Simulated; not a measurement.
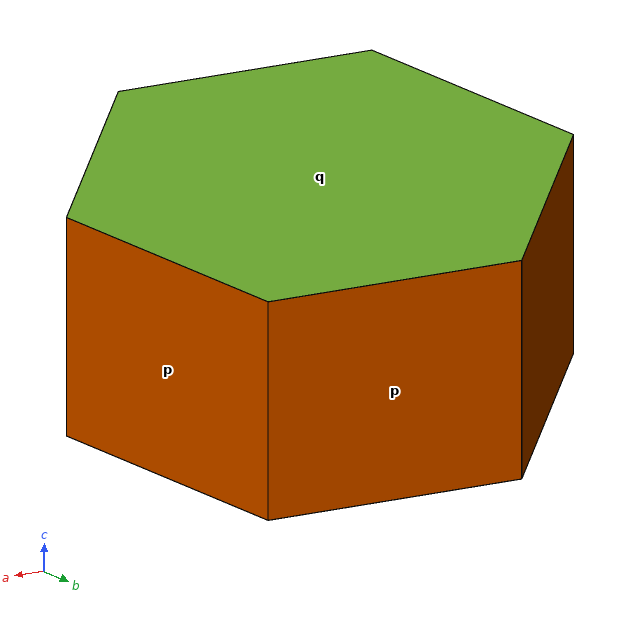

The shape was computed with the Donnay–Harker form of the Bravais–Friedel law: planes with larger spacing d grow more slowly and so show as larger faces; centring, glide planes and screw axes halve or divide d. Faces of one form share a colour. Cell of Ti2O: space group P-3m1 (No. 164), a = 2.919 Å, b = 2.919 Å, c = 4.713 Å, α = 90.00°, β = 90.00°, γ = 120.00°. The structure is a calculation's input; it may be strained or unrelaxed. Forms under 0.4 % of the area are left out.

Index the forms that can be seen.

orange (p): {100} (d = 2.53 Å, 52 % of the area); green (q): {001} (d = 4.71 Å, 48 % of the area).

Timing: the run behind this (3 atoms in its input) took 12 s (wall time) on 2 threads (processor not recorded). The program was a development build.
